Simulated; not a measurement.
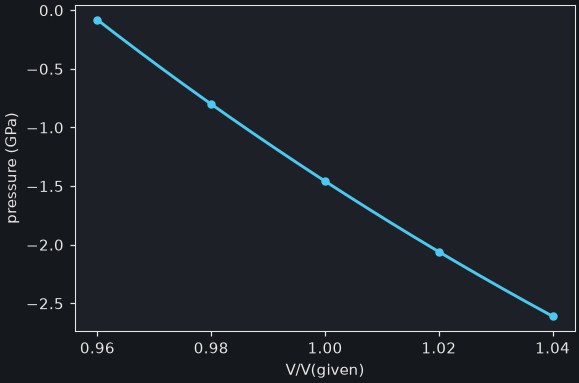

The plot gives the computed pressure against V/V(given) for LiH, space group Fm-3m (No. 225).

Cell as given: a = 2.874 Å, b = 2.874 Å, c = 2.874 Å, α = 60.00°, β = 60.00°, γ = 60.00°; 2 atoms.

Method: periodic Kohn-Sham DFT of a crystal at fixed atoms, scaled to the stated factor times the given cell; pressure positive in compression. Level: PBE.

- method: frozen-core PAW
- relativity: scalar
- k mesh: 11×11×11
- occupations: Fermi–Dirac
- smearing width: 0.03 eV
- wave cutoff: 420 eV
- PAW set: soft_2

V(given) is 8.40 Å³/atom.

Tabulate the plotted points.

```csv
V/V(given),pressure (GPa)
0.96,-0.082
0.98,-0.801
1.00,-1.458
1.02,-2.060
1.04,-2.610
```

Keep in mind: the volumes run don't bracket the minimum of the energy, so any equilibrium value is extrapolated.

Time and hardware: 5 timed runs behind this (inputs of 2 atoms) took 1.6 to 10 s of wall time each (median 1.6 s), on one thread (processor not recorded). The program was a development build.
